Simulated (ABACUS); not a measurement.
Geometry relaxation of KF (part 1 of 3)

The run: geometry relaxation of KF (2 atoms in the cell). Method and program: Kohn-Sham DFT of a periodic cell, WC, PseudoDojo NC SR 0.4.1 PBEsol standard, no spin polarisation (ABACUS 3.10.1).

The structure derives from an entry of the Crystallography Open Database.

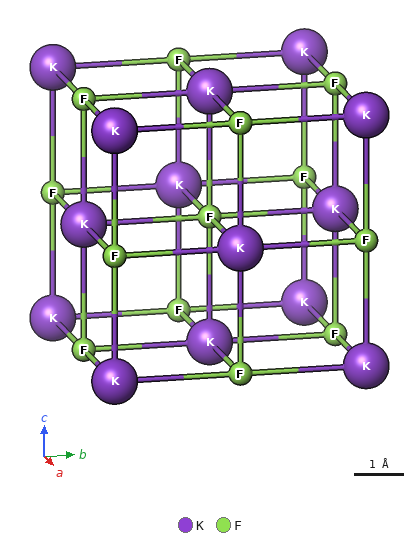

Fig. 1: The starting structure (ball-and-stick view of the cell 4 times as large as that of the calculation, set on its symmetry axes, seen slightly off an axis). Near neighbours in the crystal (not all of them lie inside the picture): K has 6 F at 2.67 Å; F has 6 K at 2.67 Å.

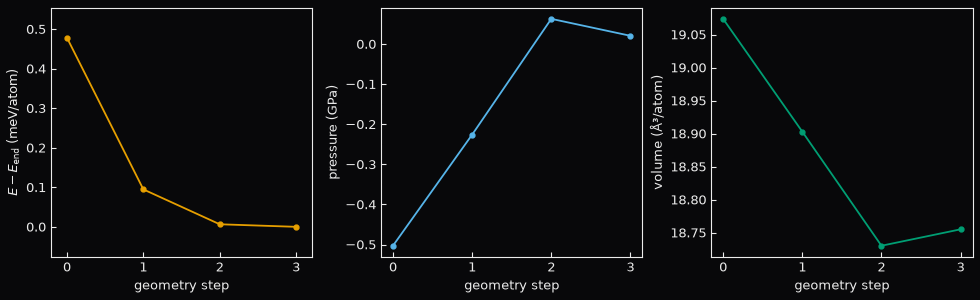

Fig. 2: Progress of the relaxation, step by step (steps are counted from 0).

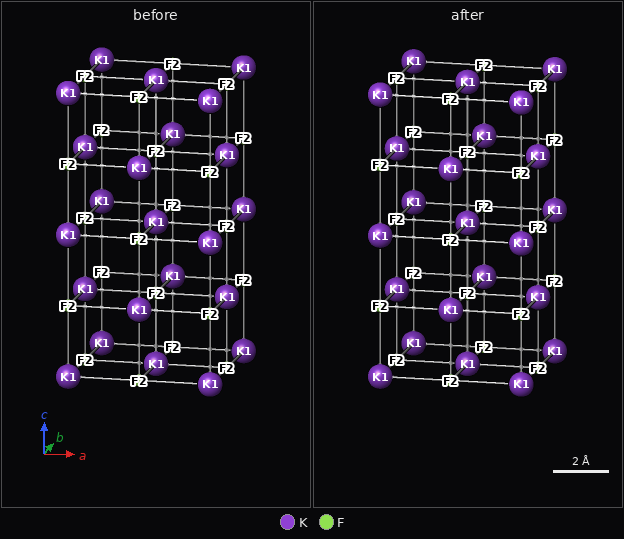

Fig. 3: Before (left) and after (right) the relaxation, at one scale (ball-and-stick view of the cell 4 times as large as that of the calculation, set on its symmetry axes, repeated 1 × 1 × 2, seen slightly off an axis). No atom moves by more than 0.005 Å relative to the cell. The volume changes by −1.7 %, with a = b = c 5.344 → 5.314 Å (−0.6 %). Among the contacts that change: K1–F2 2.672 → 2.657 Å. The space group stays Fm-3m (No. 225). After 3 geometry steps the energy has fallen by 0.5 meV per atom. All forces vanish by symmetry, so only the cell relaxes. The pressure goes from −0.50 to 0.02 GPa. (Atoms are counted from 1 in the order of the input.)

The input that produced these results follows, with the program's output.

## The input
```python
"""ABACUS run from a structure file: ASE reads it, the script writes STRU, KPT and INPUT."""
import re
import subprocess
import spglib
from ase import Atoms
from ase.io import read
from ase.units import Bohr

atoms = read("KF.cif")
cell, frac, numbers = spglib.standardize_cell((atoms.cell[:], atoms.get_scaled_positions(), atoms.numbers), to_primitive=True, symprec=1e-4)
atoms = Atoms(numbers=numbers, cell=cell, scaled_positions=frac, pbc=True)  # the primitive cell
atoms = atoms[(-atoms.numbers).argsort(kind="stable")]  # ABACUS lists atoms element by element
pseudo = {'K': 'K.upf', 'F': 'F.upf'}
orbital = {}
magmoms = None
kmesh = [7, 7, 7]
params = {
    'suffix': 'KF',
    'calculation': 'cell-relax',
    'basis_type': 'pw',
    'pseudo_dir': './',
    'symmetry': 1,
    'dft_functional': 'wc',
    'ecutwfc': 84,
    'pseudo_rcut': 10,
    'nspin': 1,
    'nbands': 12,
    'ks_solver': 'dav',
    'smearing_method': 'fd',
    'smearing_sigma': 0.00367493,
    'scf_thr': 1e-08,
    'scf_nmax': 100,
    'mixing_type': 'broyden',
    'mixing_beta': 0.7,
    'cal_force': 1,
    'cal_stress': 1,
    'relax_nmax': 60,
    'force_thr_ev': 0.01,
    'relax_method': 'cg',
    'out_stru': 1,
    'stress_thr': 0.5,
    'kpar': 4,
}

symbols = atoms.get_chemical_symbols()
elements = list(dict.fromkeys(symbols))
lines = ["ATOMIC_SPECIES"] + [f"{e} {atoms.get_masses()[symbols.index(e)]:.4f} {pseudo[e]}" for e in elements]
if orbital:
    lines += ["", "NUMERICAL_ORBITAL"] + [orbital[e] for e in elements]
lines += ["", "LATTICE_CONSTANT", f"{1 / Bohr:.10f}", "", "LATTICE_VECTORS"]
lines += [" ".join(f"{x:.10f}" for x in v) for v in atoms.cell]
lines += ["", "ATOMIC_POSITIONS", "Direct"]
for e in elements:
    lines += ["", e, "0.0", str(symbols.count(e))]
    for i, p in enumerate(atoms.get_scaled_positions(wrap=False)):
        if symbols[i] == e:
            mag = "" if magmoms is None else " mag " + " ".join(str(x) for x in (magmoms[i] if isinstance(magmoms[i], list) else [magmoms[i]]))
            lines.append(" ".join(f"{x:.10f}" for x in p) + " 1 1 1" + mag)
open("STRU", "w").write("\n".join(lines) + "\n")
open("KPT", "w").write("K_POINTS\n0\nGamma\n%d %d %d 0 0 0\n" % tuple(kmesh))
open("INPUT", "w").write("INPUT_PARAMETERS\n" + "".join(f"{k:<20s}{v}\n" for k, v in params.items()))

done = subprocess.run(['mpirun', '-np', '4', 'abacus'])
if done.returncode:
    raise SystemExit(done.returncode)
log = open("OUT.KF/running_cell-relax.log").read()
print("final energy (eV):", re.findall(r"FINAL_ETOT_IS (\S+)", log))
```

## File KF.cif
```
data_KF
_cell_length_a 5.34370000
_cell_length_b 5.34370000
_cell_length_c 5.34370000
_cell_angle_alpha 90.00000000
_cell_angle_beta 90.00000000
_cell_angle_gamma 90.00000000
_space_group_name_H-M_alt 'Fm-3m'
_space_group_name_Hall '-F 4 2 3'
_space_group_IT_number 225
loop_
_space_group_symop_operation_xyz
'x,y,z'
'-x,-y,-z'
'-y,x,z'
'y,-x,-z'
'-x,-y,z'
'x,y,-z'
'y,-x,z'
'-y,x,-z'
'x,-y,-z'
'-x,y,z'
'-y,-x,-z'
'y,x,z'
'-x,y,-z'
'x,-y,z'
'y,x,-z'
'-y,-x,z'
'z,x,y'
'-z,-x,-y'
'z,-y,x'
'-z,y,-x'
'z,-x,-y'
'-z,x,y'
'z,y,-x'
'-z,-y,x'
'-z,x,-y'
'z,-x,y'
'-z,-y,-x'
'z,y,x'
'-z,-x,y'
'z,x,-y'
'-z,y,x'
'z,-y,-x'
'y,z,x'
'-y,-z,-x'
'x,z,-y'
'-x,-z,y'
'-y,z,-x'
'y,-z,x'
'-x,z,y'
'x,-z,-y'
'-y,-z,x'
'y,z,-x'
'-x,-z,-y'
'x,z,y'
'y,-z,-x'
'-y,z,x'
'x,-z,y'
'-x,z,-y'
'x,y+1/2,z+1/2'
'-x,-y+1/2,-z+1/2'
'-y,x+1/2,z+1/2'
'y,-x+1/2,-z+1/2'
'-x,-y+1/2,z+1/2'
'x,y+1/2,-z+1/2'
'y,-x+1/2,z+1/2'
'-y,x+1/2,-z+1/2'
'x,-y+1/2,-z+1/2'
'-x,y+1/2,z+1/2'
'-y,-x+1/2,-z+1/2'
'y,x+1/2,z+1/2'
'-x,y+1/2,-z+1/2'
'x,-y+1/2,z+1/2'
'y,x+1/2,-z+1/2'
'-y,-x+1/2,z+1/2'
'z,x+1/2,y+1/2'
'-z,-x+1/2,-y+1/2'
'z,-y+1/2,x+1/2'
'-z,y+1/2,-x+1/2'
'z,-x+1/2,-y+1/2'
'-z,x+1/2,y+1/2'
'z,y+1/2,-x+1/2'
'-z,-y+1/2,x+1/2'
'-z,x+1/2,-y+1/2'
'z,-x+1/2,y+1/2'
'-z,-y+1/2,-x+1/2'
'z,y+1/2,x+1/2'
'-z,-x+1/2,y+1/2'
'z,x+1/2,-y+1/2'
'-z,y+1/2,x+1/2'
'z,-y+1/2,-x+1/2'
'y,z+1/2,x+1/2'
'-y,-z+1/2,-x+1/2'
'x,z+1/2,-y+1/2'
'-x,-z+1/2,y+1/2'
'-y,z+1/2,-x+1/2'
'y,-z+1/2,x+1/2'
'-x,z+1/2,y+1/2'
'x,-z+1/2,-y+1/2'
'-y,-z+1/2,x+1/2'
'y,z+1/2,-x+1/2'
'-x,-z+1/2,-y+1/2'
'x,z+1/2,y+1/2'
'y,-z+1/2,-x+1/2'
'-y,z+1/2,x+1/2'
'x,-z+1/2,y+1/2'
'-x,z+1/2,-y+1/2'
'x+1/2,y,z+1/2'
'-x+1/2,-y,-z+1/2'
'-y+1/2,x,z+1/2'
'y+1/2,-x,-z+1/2'
'-x+1/2,-y,z+1/2'
'x+1/2,y,-z+1/2'
'y+1/2,-x,z+1/2'
'-y+1/2,x,-z+1/2'
'x+1/2,-y,-z+1/2'
'-x+1/2,y,z+1/2'
'-y+1/2,-x,-z+1/2'
'y+1/2,x,z+1/2'
'-x+1/2,y,-z+1/2'
'x+1/2,-y,z+1/2'
'y+1/2,x,-z+1/2'
'-y+1/2,-x,z+1/2'
'z+1/2,x,y+1/2'
'-z+1/2,-x,-y+1/2'
'z+1/2,-y,x+1/2'
'-z+1/2,y,-x+1/2'
'z+1/2,-x,-y+1/2'
'-z+1/2,x,y+1/2'
'z+1/2,y,-x+1/2'
'-z+1/2,-y,x+1/2'
'-z+1/2,x,-y+1/2'
'z+1/2,-x,y+1/2'
'-z+1/2,-y,-x+1/2'
'z+1/2,y,x+1/2'
'-z+1/2,-x,y+1/2'
'z+1/2,x,-y+1/2'
'-z+1/2,y,x+1/2'
'z+1/2,-y,-x+1/2'
'y+1/2,z,x+1/2'
'-y+1/2,-z,-x+1/2'
'x+1/2,z,-y+1/2'
'-x+1/2,-z,y+1/2'
'-y+1/2,z,-x+1/2'
'y+1/2,-z,x+1/2'
'-x+1/2,z,y+1/2'
'x+1/2,-z,-y+1/2'
'-y+1/2,-z,x+1/2'
'y+1/2,z,-x+1/2'
'-x+1/2,-z,-y+1/2'
'x+1/2,z,y+1/2'
'y+1/2,-z,-x+1/2'
'-y+1/2,z,x+1/2'
'x+1/2,-z,y+1/2'
'-x+1/2,z,-y+1/2'
'x+1/2,y+1/2,z'
'-x+1/2,-y+1/2,-z'
'-y+1/2,x+1/2,z'
'y+1/2,-x+1/2,-z'
'-x+1/2,-y+1/2,z'
'x+1/2,y+1/2,-z'
'y+1/2,-x+1/2,z'
'-y+1/2,x+1/2,-z'
'x+1/2,-y+1/2,-z'
'-x+1/2,y+1/2,z'
'-y+1/2,-x+1/2,-z'
'y+1/2,x+1/2,z'
'-x+1/2,y+1/2,-z'
'x+1/2,-y+1/2,z'
'y+1/2,x+1/2,-z'
'-y+1/2,-x+1/2,z'
'z+1/2,x+1/2,y'
'-z+1/2,-x+1/2,-y'
'z+1/2,-y+1/2,x'
'-z+1/2,y+1/2,-x'
'z+1/2,-x+1/2,-y'
'-z+1/2,x+1/2,y'
'z+1/2,y+1/2,-x'
'-z+1/2,-y+1/2,x'
'-z+1/2,x+1/2,-y'
'z+1/2,-x+1/2,y'
'-z+1/2,-y+1/2,-x'
'z+1/2,y+1/2,x'
'-z+1/2,-x+1/2,y'
'z+1/2,x+1/2,-y'
'-z+1/2,y+1/2,x'
'z+1/2,-y+1/2,-x'
'y+1/2,z+1/2,x'
'-y+1/2,-z+1/2,-x'
'x+1/2,z+1/2,-y'
'-x+1/2,-z+1/2,y'
'-y+1/2,z+1/2,-x'
'y+1/2,-z+1/2,x'
'-x+1/2,z+1/2,y'
'x+1/2,-z+1/2,-y'
'-y+1/2,-z+1/2,x'
'y+1/2,z+1/2,-x'
'-x+1/2,-z+1/2,-y'
'x+1/2,z+1/2,y'
'y+1/2,-z+1/2,-x'
'-y+1/2,z+1/2,x'
'x+1/2,-z+1/2,y'
'-x+1/2,z+1/2,-y'
loop_
_atom_site_label
_atom_site_type_symbol
_atom_site_symmetry_multiplicity
_atom_site_Wyckoff_symbol
_atom_site_fract_x
_atom_site_fract_y
_atom_site_fract_z
_atom_site_occupancy
K1 K 4 a 0.0000000000 0.0000000000 0.0000000000 1
F1 F 4 b 0.5000000000 0.0000000000 0.0000000000 1
```

## File INPUT
```
INPUT_PARAMETERS
suffix              KF
calculation         cell-relax
basis_type          pw
pseudo_dir          ./
symmetry            1
dft_functional      wc
ecutwfc             84
pseudo_rcut         10
nspin               1
nbands              12
ks_solver           dav
smearing_method     fd
smearing_sigma      0.00367493
scf_thr             1e-08
scf_nmax            100
mixing_type         broyden
mixing_beta         0.7
cal_force           1
cal_stress          1
relax_nmax          60
force_thr_ev        0.01
relax_method        cg
out_stru            1
stress_thr          0.5
kpar                4
```

## File STRU
```
ATOMIC_SPECIES
K 39.0983 K.upf
F 18.9984 F.upf

LATTICE_CONSTANT
1.8897261258

LATTICE_VECTORS
0.0000000000 2.6718500000 2.6718500000
2.6718500000 0.0000000000 2.6718500000
2.6718500000 2.6718500000 0.0000000000

ATOMIC_POSITIONS
Direct

K
0.0
1
0.0000000000 0.0000000000 -0.0000000000 1 1 1

F
0.0
1
0.5000000000 0.5000000000 0.5000000000 1 1 1
```

## File KPT
```
K_POINTS
0
Gamma
7 7 7 0 0 0
```

Launch command:
```bash
OMP_NUM_THREADS=1 python run_abacus.py > log
```

## Log
```
ABACUS v3.10.1

               Atomic-orbital Based Ab-initio Computation at UStc

 ------------------------------------------------------------------------------------

 READING GENERAL INFORMATION
                           global_out_dir = OUT.KF/
                           global_in_card = INPUT
                               pseudo_dir = ./
                              orbital_dir =
                                    DSIZE = 4
                                    GSIZE = 1

 READING UNITCELL INFORMATION
                                    ntype = 2
                  lattice constant (Bohr) = 1.88973
              lattice constant (Angstrom) = 1

 READING ATOM TYPE 1
                               atom label = K
                      L=0, number of zeta = 1
                      L=1, number of zeta = 1
                      L=2, number of zeta = 1
             number of atom for this type = 1

 READING ATOM TYPE 2
                               atom label = F
                      L=0, number of zeta = 1
                      L=1, number of zeta = 1
                      L=2, number of zeta = 1
             number of atom for this type = 1

                        TOTAL ATOM NUMBER = 2
DIRECT COORDINATES
    atom                   x                   y                   z     mag                  vx                  vy                  vz
taud_K1            0.0000000000        0.0000000000        0.0000000000  0.0000        0.0000000000        0.0000000000        0.0000000000
taud_F1            0.5000000000        0.5000000000        0.5000000000  0.0000        0.0000000000        0.0000000000        0.0000000000

                          Volume (Bohr^3) = 257.432
                             Volume (A^3) = 38.1475

 Lattice vectors: (Cartesian coordinate: in unit of a_0)
                   +0            +2.67185            +2.67185
             +2.67185                  +0            +2.67185
             +2.67185            +2.67185                  +0
 Reciprocal vectors: (Cartesian coordinate: in unit of 2 pi/a_0)
            -0.187136           +0.187136           +0.187136
            +0.187136           -0.187136           +0.187136
            +0.187136           +0.187136           -0.187136
 The esolver type has been set to : ksdft_pw

                PAO radial cut off (Bohr) = 10

 Read in pseudopotential file is K.upf
                     pseudopotential type = NC
          exchange-correlation functional = PBESOL
                 nonlocal core correction = 1
                        valence electrons = 9
                                     lmax = 2
                           number of zeta = 3
                     number of projectors = 6
                           L of projector = 0
                           L of projector = 0
                           L of projector = 1
                           L of projector = 1
                           L of projector = 2
                           L of projector = 2
 XC functional updated to : wc
          exchange-correlation functional = WC
                PAO radial cut off (Bohr) = 10

 Read in pseudopotential file is F.upf
                     pseudopotential type = NC
          exchange-correlation functional = PBESOL
                 nonlocal core correction = 1
                        valence electrons = 7
                                     lmax = 2
                           number of zeta = 2
                     number of projectors = 5
                           L of projector = 0
                           L of projector = 0
                           L of projector = 1
                           L of projector = 1
                           L of projector = 2
 XC functional updated to : wc
          exchange-correlation functional = WC
     initial pseudo atomic orbital number = 9
```

Run time: the WC cell relaxation behind this (2 atoms in its input) took 7.4 s of wall time on 4 MPI ranks of AMD EPYC 9R45 (Zen 5). The host was shared with other jobs, which can slow a run.
